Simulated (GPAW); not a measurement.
System: Br (space group Cmce).

Method: PAW DFT in plane waves, on a grid or in atomic orbitals, no spin polarisation; energies at scaled volumes of the given cell, shape and fractions fixed, counted from the fit's minimum, third-order Birch-Murnaghan fit (GPAW 26.7.0). All runs: no spin polarisation.

| setting | value |
| --- | --- |
| occupations | Fermi–Dirac |
| smearing width | 0.05 eV |
| wave cutoff | 600 eV |

Settings that differ: LDA: k mesh 6×6×3, potentials GPAW-PAW-data-sets-(gpaw-data-1.2.1); PBEsol: k mesh 7×7×3, potentials PAW-data-sets-made-by gpaw-setup-for-the-functional; r2SCAN: k mesh 6×6×3, potentials GPAW-PAW-data-sets-(gpaw-data-1.2.1).

Describe the result: the pressure against volume, with one curve for each functional. The cases: LDA; PBEsol; r2SCAN.

The fitted equilibrium volumes, smallest first, are LDA 32.910, PBEsol 34.490, r2SCAN 35.086 Å³/atom. The fitted bulk moduli, smallest first, are PBEsol 26.7, r2SCAN 27.3, LDA 31.4 GPa. For LDA, the pressure falls from 0.98 GPa at volume 31.95 Å³/atom to −2.30 GPa at 36.03 Å³/atom, and changes sign near 32.90 Å³/atom. For PBEsol, the pressure falls from 2.45 GPa at volume 31.95 Å³/atom to −1.06 GPa at 36.03 Å³/atom, and changes sign near 34.48 Å³/atom. For r2SCAN, the pressure falls from 3.19 GPa at volume 31.95 Å³/atom to −0.69 GPa at 36.03 Å³/atom, and changes sign near 35.07 Å³/atom.

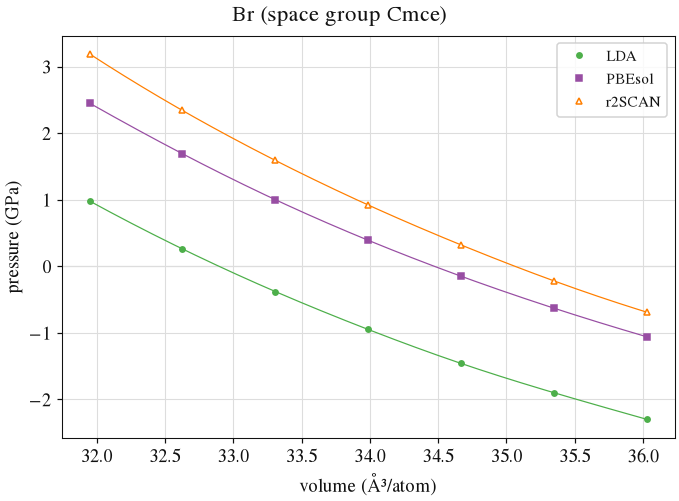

Limits of the calculation: the atomic fractions, and in a volume scan the shape, are frozen while scaling, which makes layered, chain and framework solids too stiff.

Wall time of the runs with 4 atoms in the input: PBEsol equation of state, 2.7 min on 4 MPI ranks of Arm Neoverse V1; LDA equation of state, 6.7 min on one thread of Intel Xeon Platinum 8259CL (Skylake/Cascade Lake); r2SCAN equation of state, 8.8 min on 4 MPI ranks of Intel Xeon Platinum 8259CL (Skylake/Cascade Lake). The times give a sense of scale, and aren't a controlled comparison. The hosts were shared, so the times are rough.
